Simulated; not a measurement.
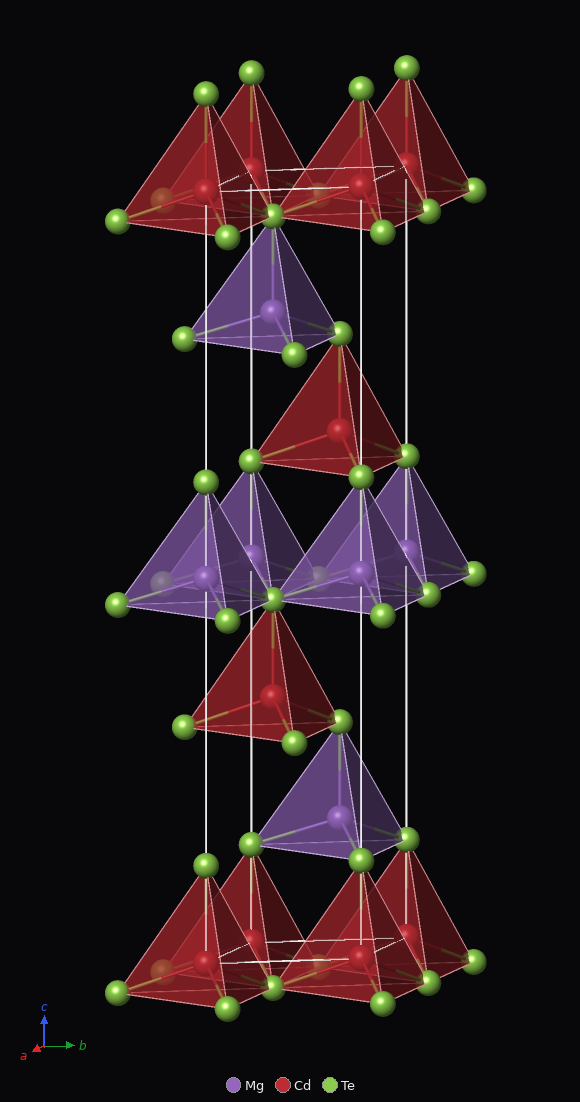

Polyhedral drawing of the structure, looking slightly off an axis. The lines enclose the conventional unit cell; boundary atoms appear with their images. Some neighbours outside the box are added.

MgCdTe₂, space group R3m (No. 160), a = 4.610 Å, b = 4.610 Å, c = 22.501 Å, α = 90.00°, β = 90.00°, γ = 120.00°. The initial geometry was a structure listed in the Materials Project. Earlier steps of the study may have refined or changed the cell and positions. The program was used for an electronic-structure calculation on it.

This one geometry was computed with an electronic-structure code (DFT, plane waves, PAW) at six levels of theory: r2SCAN, PBE0, HSE06, PBE, PBE with spin-orbit coupling and LDA. It was relaxed beforehand with r2SCAN.

Which level gives the highest pressure at this volume, and what does that say about its equilibrium volume?

Highest: PBE (0.9 GPa) and PBE with spin-orbit coupling (0.9 GPa), which points to the largest equilibrium volume. Lowest, with the smallest volume: LDA (-2.2 GPa). Levels within 0.5 GPa of each other can't be told apart.

How does the band gap change with the level of theory?

PBE with spin-orbit coupling: a gap of 1.05 eV, direct; LDA: a gap of 1.08 eV, direct; PBE: a gap of 1.31 eV, direct; r2SCAN: a gap of 1.84 eV, direct; HSE06: a gap of 2.17 eV, direct; PBE0: a gap of 2.80 eV, direct.

Collect the results in a table.

| level | cutoff (eV) | k-mesh of the run's cell | gap (eV) | pressure (GPa) |
| --- | --- | --- | --- | --- |
| r2SCAN | 500 | 6×6×6 | 1.84 | 0.0 |
| PBE0 | 420 | 4×4×4 | 2.80 | 0.0 |
| HSE06 | 420 | 4×4×4 | 2.17 | 0.1 |
| PBE | 420 | 6×6×6 | 1.31 | 0.9 |
| PBE with spin-orbit coupling | 420 | 6×6×6 | 1.05 | 0.9 |
| LDA | 420 | 6×6×6 | 1.08 | -2.2 |

Gaps are taken on the k-mesh or band path of each run.

Run times: 6 timed runs behind this (inputs of 4 atoms) needed 9 s to 4.6 min of wall time each (median 35 s), on 2 threads of Intel Xeon Platinum 8259CL (Skylake/Cascade Lake). For example: LDA single point, 9 s; PBE band structure, 15 s; r2SCAN single point, 18 s; HSE06 single point, 4.2 min; PBE0 single point, 4.6 min. Launch command: `dft run input.yaml --threads 2 --pin off --max-ram 2211MiB --backend cpu --events-out ev --progress --plain --runs-dir out`. Each time covers all that its run computed. The hosts were shared, and the program was a development build.
